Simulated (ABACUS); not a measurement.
**A series of single points on Li**

System: Li (Fm-3m, 1 atom in the cell).
Method: Kohn-Sham DFT of a periodic cell, PBE, PseudoDojo NC SR 0.4.1 PBE standard, no spin polarisation (ABACUS 3.10.1).

The 7 runs differ only in the geometry, by an even scaling of the cell at fixed fractional positions. The structure derives from an entry of the Crystallography Open Database.

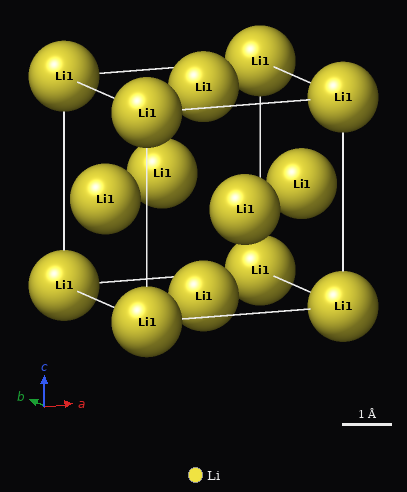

Figure 1. The structure of run 4 (spheres-only view of the cell 4 times as large as that of the calculation, set on its symmetry axes, seen slightly off an axis; atoms are numbered from 1 in the order of the input).

## Input of run 4
```
INPUT_PARAMETERS
suffix              Li
calculation         scf
basis_type          lcao
pseudo_dir          ./
orbital_dir         ./
symmetry            1
dft_functional      pbe
ecutwfc             100
pseudo_rcut         10
nspin               1
nbands              6
ks_solver           genelpa
smearing_method     fd
smearing_sigma      0.00367493
scf_thr             1e-07
scf_nmax            100
mixing_type         broyden
mixing_beta         0.7
cal_force           1
cal_stress          1
out_mul             1
```

## File STRU of run 4
```
ATOMIC_SPECIES
Li 6.9400 Li.upf

NUMERICAL_ORBITAL
Li_confined-atom_8au_3s1p.orb

LATTICE_CONSTANT
1.8897261246

LATTICE_VECTORS
0.0000000000 2.2020000000 2.2020000000
2.2020000000 0.0000000000 2.2020000000
2.2020000000 2.2020000000 0.0000000000

ATOMIC_POSITIONS
Direct

Li
0.0
1
0.0000000000 0.0000000000 0.0000000000 1 1 1
```

## File KPT of run 4
```
K_POINTS
0
Gamma
10 10 10 0 0 0
```

Command:
```bash
OMP_NUM_THREADS=1 mpirun -np 4 abacus > log
```

Run 2 differs from it as follows:
```diff
-0.0000000000 2.2020000000 2.2020000000
-2.2020000000 0.0000000000 2.2020000000
-2.2020000000 2.2020000000 0.0000000000
+0.0000000000 2.1722395951 2.1722395951
+2.1722395951 0.0000000000 2.1722395951
+2.1722395951 2.1722395951 0.0000000000
```

## Results, with one run withheld

| run | volume per atom (Å³) | free energy per atom, from the lowest run given (meV) | pressure (GPa) |
| --- | --- | --- | --- |
| 1 | 20.073 | 0.00 | 0.16 |
| 2 | 20.500 | ? | ? |
| 3 | 20.927 | 0.71 | −0.40 |
| 4 | 21.354 | 2.10 | −0.65 |
| 5 | 21.781 | 4.11 | −0.87 |
| 6 | 22.208 | 6.73 | −1.08 |
| 7 | 22.635 | 9.85 | −1.27 |

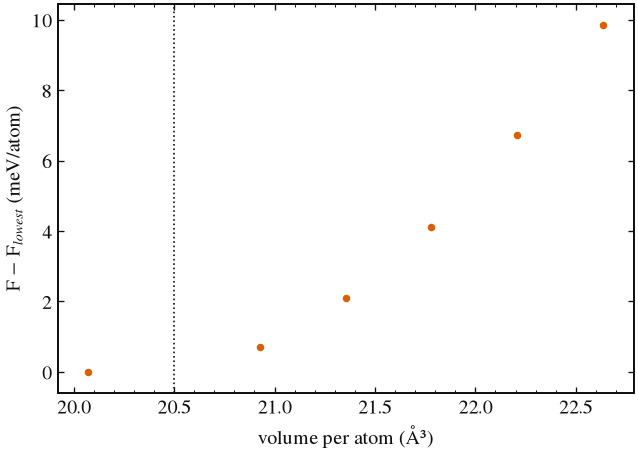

Figure 2. Free energy per atom of the runs given; the dotted line marks run 2.

Estimate the energy of run 2 from the others.

A cubic polynomial in V^(−2/3) (the Birch–Murnaghan form), fitted to the 6 runs given, misses them by at most 0.01 meV per atom. With x = V^(−2/3) − 0.12946 Å⁻², it reads F = 2.5814 − 1095.3 x + 1.1455e+05 x² − 5.4729e+05 x³ (meV per atom). At run 2 it gives −0.01 meV per atom, and the run itself gives −0.03. The slope of the fit gives a pressure −dF/dV of −0.14 GPa there, and the run prints −0.13 GPa. The fit has its minimum at 20.292 Å³ per atom, where V d²F/dV² gives 13.5 GPa: the bulk modulus at this level, since symmetry fixes the shape and the positions.

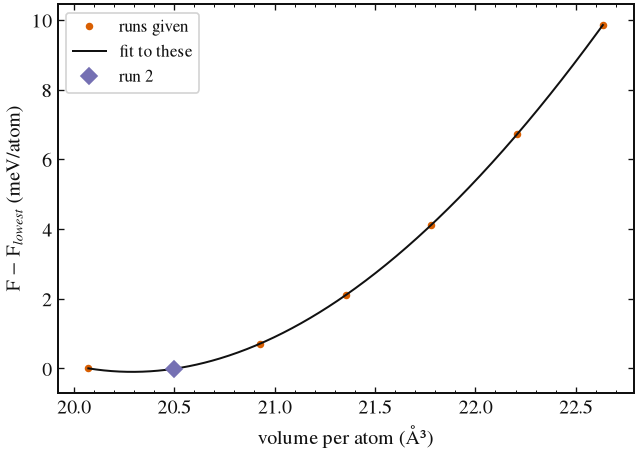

Figure 3. The fit and the withheld run.

## Some lines of the output (run 2)
```
[...]
                          Volume (Bohr^3) = 138.341
                             Volume (A^3) = 20.4999
 E_Fermi        0.0687740337         0.9357187330
 E_Fermi        0.0677173440         0.9213417315
 E_Fermi        0.0672123837         0.9144713944
 E_Fermi        0.0671044117         0.9130023598
 E_Fermi        0.0671046773         0.9130059736
 E_Fermi        0.0671047629         0.9130071378
 E_KS(sigma->0) -14.4060544998       -196.0044268964
 E_Fermi        0.0671047472         0.9130069253
 final etot is -196.00654601 eV
 EFERMI = 0.91300692534 eV
 TOTAL-PRESSURE: -1.337369 KBAR
 !FINAL_ETOT_IS -196.0065460113629854 eV
```

Notes: Points of doubt noted for this run: home made orbitals.

Wall time of the runs: PBE equation of state (6 runs), 1.2 to 1.4 s each; PBE single point, 1.3 s. They ran on 4 MPI ranks of Intel Xeon at 2.6 GHz (Ice Lake). Each time covers all that its run computed. The hosts were shared with other jobs.
